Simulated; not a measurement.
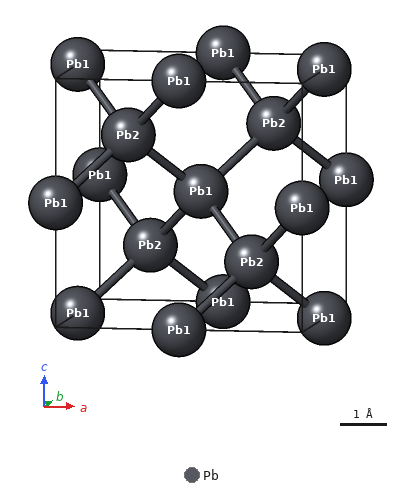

Figure 1. The input geometry of run A (ball-and-stick view of the cell 4 times as large as that of the calculation, set on its symmetry axes, seen slightly off an axis; atoms are numbered from 1 in the order of the input). Near neighbours in the crystal (not all of them lie inside the picture): Pb has 4 Pb at 2.37 Å.

## Pb: a failed or faulty run and its cure

System: Pb (Fd-3m, 2 atoms in the cell).
Method of run A: DFT, PBE, plane waves, PAW.

The structure was made by swapping elements on the sites of another compound; it need not be a known phase. Text and figures count atoms from 1; the logs count them from 0 in places.

### The input, run A
```yaml
crystal:
  lattice:
    - [0.0, 2.7326897405, 2.7326897405]
    - [2.7326897405, 0.0, 2.7326897405]
    - [2.7326897405, 2.7326897405, 0.0]
  atoms:
    - { symbol: Pb, position: [0.5, 0.5, 0.5] }
    - { symbol: Pb, position: [0.75, 0.75, 0.75] }
basis:
  ecutwfc: 420
kpoints:
  mp_grid: { grid: [14, 14, 14] }
hamiltonian:
  xc: pbe
scf:
  occupations: { method: gaussian, width: 0.1 }
  max_iter: 60
output:
  forces: true
  eigenvalues: true
  stress: true
magnetization:
  spin_polarized: "yes please"
```

Command:
```bash
dft run input.yaml --threads 1 --pin off --max-ram 1331MiB --backend cpu --events-out ev --progress --plain --runs-dir out
```

Hardware: 1 CPU thread, shared host.

### Output (run A)
```
Error: YAML parse error: error: line 23 column 19: invalid boolean (strict mode expects true/false)
  --> <input>:23:19
   |
21 |   stress: true
22 | magnetization:
23 |   spin_polarized: "yes please"
   |                   ^ invalid boolean (strict mode expects true/false)
```

> What should be changed in this input?

A setting was made wrong on purpose: a value of the wrong type (`magnetization.spin_polarized`). The program refused the input: “YAML parse error: error: line 23 column 19: invalid boolean (strict mode expects true/false) --> <input>:23:19 | 21 | stress: true 22 | magnetization: 23 | spin_polarized: "yes please" | ^ invalid boolean (strict mode expects true/false)”

A run of the same system that converges differs from this input as follows (lines with − go, lines with + come):
```diff
-  max_iter: 60
-magnetization:
-  spin_polarized: "yes please"
+  populations: true
```

### Output, shortened to warnings, some set-up lines, iterations and results (run B)
```
Basis set: ecut = 420 eV, 821 PW (Γ), exchange–correlation on 54×54×54 points (8 copies of the dense FFT grid, shifted against one another)
Symmetry: 48 space group operations
k-points: 104 of 2744
Initial density: superposition of atomic densities (neutral atoms: chi_scale 0, normalization atom), corrected by the library's trained network
[...]
SCF iter   1: F=—  HF=-23803.514947 eV  |F-HF|=—  |Δ(HF+E_count)|=         —  Δρ=5.24e-3  dr2=1.60e-2  ethr=1.77e-3  ⟨swp⟩=8.8  Hψ=12907  notcnv=0
SCF iter   2: F=—  HF=-23803.514649 eV  |F-HF|=—  |Δ(HF+E_count)|=   2.98e-4  Δρ=3.19e-3  dr2=6.82e-3  ethr=5.70e-5  ⟨swp⟩=2.2  Hψ=3161  notcnv=0
SCF iter   3: F=—  HF=-23803.512764 eV  |F-HF|=—  |Δ(HF+E_count)|=   1.89e-3  Δρ=8.27e-4  dr2=4.82e-4  ethr=2.44e-5  ⟨swp⟩=3.0  Hψ=3804  notcnv=0
SCF iter   4: F=—  HF=-23803.512742 eV  |F-HF|=—  |Δ(HF+E_count)|=   2.15e-5  Δρ=1.86e-4  dr2=1.70e-5  ethr=1.72e-6  ⟨swp⟩=2.8  Hψ=3418  notcnv=0
SCF iter   5: F=—  HF=-23803.512757 eV  |F-HF|=—  |Δ(HF+E_count)|=   1.43e-5  Δρ=6.19e-5  dr2=1.42e-6  ethr=6.08e-8  ⟨swp⟩=2.8  Hψ=3138  notcnv=0
SCF iter   6: F=-23803.512759 eV  HF=-23803.512759 eV  |F-HF|=8.25e-8  |Δ(HF+E_count)|=   2.31e-6  Δρ=1.06e-5  dr2=2.86e-8  ethr=3.57e-10  ⟨swp⟩=10.2  Hψ=13363  notcnv=0
SCF 1 converged in 6 iterations: F = -23803.512759 eV  dr2 = 2.86e-8
SCF converged after 6 iterations
Free energy (F): -23803.512759 eV
Harris-Foulkes:  -23803.512759 eV  (|F-HF|=8.25e-8)
Internal energy: -23803.511005 eV  (E = F + TS)
E sigma→0 (E₀):  -23803.511882 eV
Entropy (-TS):   -0.001754 eV (-0.877 meV/atom)
Fermi energy:    19.500357 eV
--- Per-component energies (eV) ---
  E_band       = 82.849386
  E_kinetic    = 619.020842
  E_local      = -1868.019453  (includes V_loc(G=0)·N_el)
  E_nonlocal   = 704.248016
  E_hartree    = 799.050657
  E_xc         = -450.982243
  E_vxc        = -278.307279  (∫ρ·V_xc dr)
  E_paw        = -20825.077994  (= ΣΔE_a)
  E_vpaw       = -692.196195  (= ΣTr[D̂ρ^β])
  E_aug_tail   = 0.000107  (compensation charges beyond the density's cutoff)
  E_ewald      = -2781.750937
  E_smearing   = -0.001754  (= −TS)
  E_closure    = -0.000000  (closes the sum)
  Σ components = -23803.512759   (vs F -23803.512759, Δ=0.00e0)
--- Forces (eV/Å), atoms counted from 1 ---
  atom   1  Pb     0.00000000    -0.00000000    -0.00000000
  atom   2  Pb     0.00000000     0.00000000    -0.00000000
  max |Σ_I F_I| component: 6.48e-17 eV/Å
--- Stress (GPa, compression-positive) ---
      126.737113      -0.000000      -0.000000
        0.000000     126.737113      -0.000000
       -0.000000      -0.000000     126.737113
  P = ⅓ Tr σ = 126.7371 GPa (1267.371 kbar)
--- Löwdin populations: 2 sites ---
  site symbol       q [e]
     0     Pb     13.8860
     1     Pb     13.8860
  spilling = 0.008144 (of n_electrons = 28.000000)
```

### The two runs side by side

| quantity | run A | run B |
| --- | --- | --- |
| outcome | refused | converged |
| free energy per atom (eV) | – | −11901.7564 |
| gap on the mesh (eV) | – | 0.00 |
| pressure (GPa) | – | 126.74 |
| volume per atom (Å³) | – | 20.41 |
| largest force (eV/Å) | – | 0.000 |
| SCF iterations | – | 6 |
| irreducible k-points | – | 104 |
| plane waves at Γ | – | 821 |

Notes on run B: Spin–orbit coupling is left out, which matters for Pb. The cell is under a pressure of 127 GPa at this level, so it is not at its volume of zero pressure.
